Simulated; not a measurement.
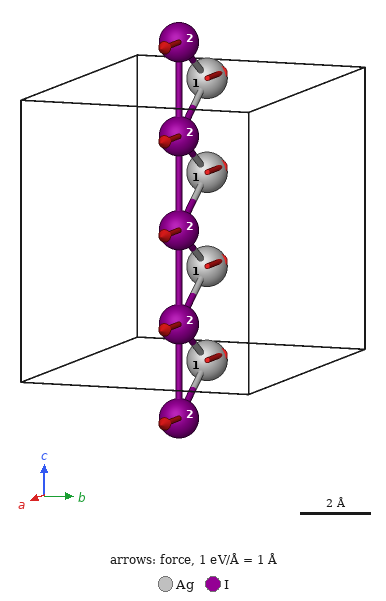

Starting geometry of a wire of composition AgI with the computed forces as red arrows. A ball-and-stick model of the 3 repeat of the cell, with the vacuum cut short, seen slightly off an axis.

Case: strip chain of atoms.

Theory: DFT PBE, scalar-relativistic, plane waves, PAW. Set-up: plane-wave cutoff 420 eV; k-point mesh 1 × 1 × 23; occupations gaussian; smearing width 0.05 eV; collinear spin; cell relaxed at fixed a, b, alpha, beta, gamma; force threshold 0.01 eV/Å; at most 45 steps.

> What follows when this structure is relaxed?

It isn't relaxed: the largest force vector, on I atoms, is 1.52 eV/Å. Measured relative to the changing cell, the final displacements run against the starting forces (cosine between the two patterns −1.00). The largest moves relative to the layer's centre, 0.72 Å, are those of Ag1 and I2. Largest moves by element: Ag 0.72 Å, I 0.72 Å. Along the periodic axis the drawn cell goes c 8.218 → 14.960 Å (+82.0 %). Among the contacts that change: I2–I2 2.739 → 4.987 Å, Ag1–Ag1 2.739 → 4.987 Å, Ag1–I2 2.699 → 2.647 Å. Bond angles that change, for instance: I2–Ag1–I2 61.0° → 140.7°, Ag1–I2–Ag1 61.0° → 140.7°. The energy falls by 1.672 eV per cell of the calculation in 26 accepted moves (31 points after the start). The largest force component goes from 1.5 to 0.00071 eV/Å. The line search rejected the trial step at point 26 of the run, counted from 0. At 4 points the geometry stayed and the basis and grid were re-selected for the new cell (energy shift of 0.131 eV per cell of the calculation at most each time). The program noted that the starting moments weren't kept. The run may lie on a higher electronic state than the lowest, so the end point isn't shown to be the ground-state structure. Cost: 8.3 min on 2 threads of Arm Neoverse V1 (shared host), peak memory 0.81 GiB.
